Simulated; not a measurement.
## CaF2: 7 runs along one coordinate

System: CaF2 (Pmm2, 3 atoms in the cell).
Method: DFT r2SCAN, scalar-relativistic, plane waves, PAW, no spin polarisation.

The 7 runs differ only in the geometry, by a shift of atoms along one path in a fixed cell. The shift s is measured from run 4: F2 moves along the Cartesian direction (1.00, 0.00, 0.00), and F3 with it in fixed proportion. The structure derives from a Materials Project entry.

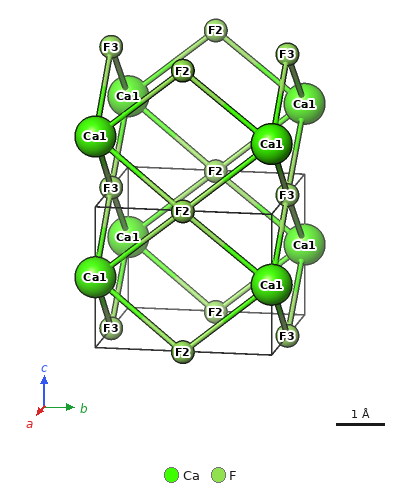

Figure 1. The structure of run 4 (ball-and-stick view of the cell of the calculation, repeated 1 × 1 × 2, seen slightly off an axis; atoms are numbered from 1 in the order of the input). An atom can appear more than once, as a periodic image.

### Input of run 4
```yaml
crystal:
  lattice:
    - [3.749573, 0.0, 0.0]
    - [0.0, 3.749573, 0.0]
    - [0.0, 0.0, 3.022894]
  atoms:
    - { symbol: Ca, position: [0.0, 0.0, 0.5] }
    - { symbol: F, position: [0.0200022776, 0.5, 0.0] }
    - { symbol: F, position: [0.5200022776, 0.0, 0.0] }
basis:
  ecutwfc: 500
kpoints:
  mp_grid: { grid: [6, 6, 8] }
hamiltonian:
  xc: r2scan
scf:
  occupations: { method: gaussian, width: 0.05 }
output:
  forces: true
  stress: true
  eigenvalues: true
```

Command:
```bash
dft run input.yaml --threads 1 --pin off --max-ram 2560MiB --backend cpu --events-out ev --progress --plain --runs-dir out
```

Lattice vectors (Å) and fractional positions of run 4:
```
   3.749573    0.000000    0.000000
   0.000000    3.749573    0.000000
   0.000000    0.000000    3.022894
Ca  0.000000  0.000000  0.500000
F   0.020002  0.500000  0.000000
F   0.520002  0.000000  0.000000
```

Run 2 differs from it as follows:
```diff
-    - { symbol: F, position: [0.0200022776, 0.5, 0.0] }
-    - { symbol: F, position: [0.5200022776, 0.0, 0.0] }
+    - { symbol: F, position: [0.0066674259, 0.5, 0.0] }
+    - { symbol: F, position: [0.5066674259, 0.0, 0.0] }
```

### Results, with one run withheld

| run | shift s of F2 (Å) | free energy per atom, from the lowest run given (meV) | pressure (GPa) | gap on the mesh (eV) | force along the path (eV/Å) |
| --- | --- | --- | --- | --- | --- |
| 1 | −0.2750 | 17.72 | −2.06 | 5.96 | 0.609 |
| 2 | −0.0500 | ? | ? | ? | ? |
| 3 | −0.0250 | 0.00 | −3.26 | 5.82 | −0.131 |
| 4 | 0.0000 | 1.38 | −3.16 | 5.83 | −0.199 |
| 5 | 0.0500 | 5.90 | −2.84 | 5.87 | −0.347 |
| 6 | 0.0750 | 9.12 | −2.62 | 5.90 | −0.428 |
| 7 | 0.1000 | 13.04 | −2.36 | 5.93 | −0.515 |

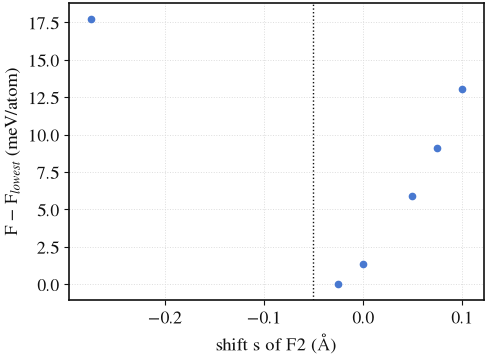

Figure 2. Free energy per atom of the runs given; the dotted line marks run 2.

What should run 2 give?

A cubic polynomial in the coordinate, fitted to the 6 runs given, misses them by at most 0.02 meV per atom. With x = s + 0.0125, it reads F = 0.60914 + 53.533 x + 489.57 x² + 142.14 x³ (meV per atom). At run 2 it gives −0.72 meV per atom, and the run itself gives −0.82. The slope of the fit gives a force −dF/ds of −0.052 eV/Å along the path (summed over the atoms that move), and the printed forces give −0.065 eV/Å. The fit has its minimum at s = −0.0685 Å. The gap on the mesh lies between 5.81 eV (run 2) and 5.96 eV (run 1); run 2 has 5.81 eV. These are gaps of this functional on this mesh, which can miss the band edges; they aren't the measured gap.

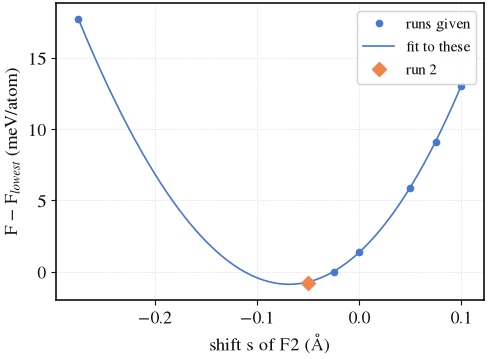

Figure 3. The fit and the withheld run.

### Output, shortened to warnings, some set-up lines, iterations and results (run 2)
```
Basis set: ecut = 500 eV, 1083 PW (Γ), exchange–correlation on 120×120×96 points (64 copies of the dense FFT grid, shifted against one another)
Symmetry: 4 space group operations
k-points: 80 of 288 (time reversal used)
Initial density: superposition of atomic densities (neutral atoms: chi_scale 0, normalization atom), corrected by the library's trained network
[...]
SCF iter   1: F=—  HF=-3447.287633 eV  |F-HF|=—  |Δ(HF+E_count)|=         —  Δρ=1.06e-2  dr2=4.88e-2  dr2_τ=6.62e-2  ethr=1.77e-3  ⟨swp⟩=7.5  Hψ=8306  notcnv=0
SCF iter   2: F=—  HF=-3447.353208 eV  |F-HF|=—  |Δ(HF+E_count)|=   6.56e-2  Δρ=7.11e-3  dr2=7.59e-3  dr2_τ=1.99e-3  ethr=2.03e-4  ⟨swp⟩=2.9  Hψ=3257  notcnv=0
SCF iter   3: F=—  HF=-3447.351294 eV  |F-HF|=—  |Δ(HF+E_count)|=   1.91e-3  Δρ=1.89e-3  dr2=5.90e-4  dr2_τ=1.24e-4  ethr=3.16e-5  ⟨swp⟩=2.0  Hψ=2392  notcnv=0
SCF iter   4: F=—  HF=-3447.351202 eV  |F-HF|=—  |Δ(HF+E_count)|=   9.28e-5  Δρ=4.10e-4  dr2=1.99e-5  dr2_τ=7.62e-6  ethr=2.46e-6  ⟨swp⟩=2.2  Hψ=1926  notcnv=0
SCF iter   5: F=—  HF=-3447.351206 eV  |F-HF|=—  |Δ(HF+E_count)|=   4.72e-6  Δρ=3.74e-5  dr2=1.50e-7  dr2_τ=4.96e-8  ethr=8.27e-8  ⟨swp⟩=2.0  Hψ=2180  notcnv=0
SCF iter   6: F=-3447.351206 eV  HF=-3447.351206 eV  |F-HF|=5.09e-11  |Δ(HF+E_count)|=   1.61e-7  Δρ=4.00e-6  dr2=2.68e-9  dr2_τ=7.48e-10  ethr=4.17e-10  ⟨swp⟩=5.1  Hψ=5766  …
SCF 1 converged in 6 iterations: F = -3447.351206 eV  dr2 = 2.68e-9
SCF converged after 6 iterations
Free energy (F): -3447.351206 eV
Harris-Foulkes:  -3447.351206 eV  (|F-HF|=5.09e-11)
Internal energy: -3447.351206 eV  (E = F + TS)
E sigma→0 (E₀):  -3447.351206 eV
Fermi energy:    6.008443 eV
--- Per-component energies (eV) ---
  E_band       = -222.682677
  E_kinetic    = 695.245034
  E_local      = -1856.607053  (includes V_loc(G=0)·N_el)
  E_nonlocal   = 208.204004
  E_hartree    = 665.072572
  E_xc         = -296.987775
  E_vxc        = -428.957119  (∫ρ·V_xc dr)
  E_paw        = -1269.624005  (= ΣΔE_a)
  E_vpaw       = -199.768885  (= ΣTr[D̂ρ^β])
  E_aug_tail   = 0.001928  (compensation charges beyond the density's cutoff)
  E_vtau       = 29.054768  (kinetic-family band-sum trace: ∫τ·v_τ [+ j·A + Jᵃ·Aᵃ] dr)
  E_ewald      = -1592.372464
  E_core_change = -0.283448  (= ΣΔE_core)
  E_smearing   = -0.000000  (= −TS)
  E_closure    = 0.000000  (closes the sum)
  Σ components = -3447.351206   (vs F -3447.351206, Δ=0.00e0)
--- Forces (eV/Å), atoms counted from 1 ---
  atom   1  Ca     0.06505208     0.00000000    -0.00000000
  atom   2  F     -0.02236885     0.00000000     0.00000000
  atom   3  F     -0.04266824     0.00000000     0.00000000
  max |Σ_I F_I| component: 1.50e-5 eV/Å
--- Stress (GPa, compression-positive) ---
       -3.164564       0.000000       0.000000
        0.000000      -3.208305       0.000000
        0.000000       0.000000      -3.585114
  P = ⅓ Tr σ = -3.3193 GPa (-33.193 kbar)
```

Timing: 7 timed runs behind this (r2SCAN single point; inputs of 3 atoms) needed 18 to 22 s of wall time each (median 19 s), on one thread of Intel Xeon at 2.5 GHz (Skylake/Cascade Lake). The hosts were shared, and the program was a development build.
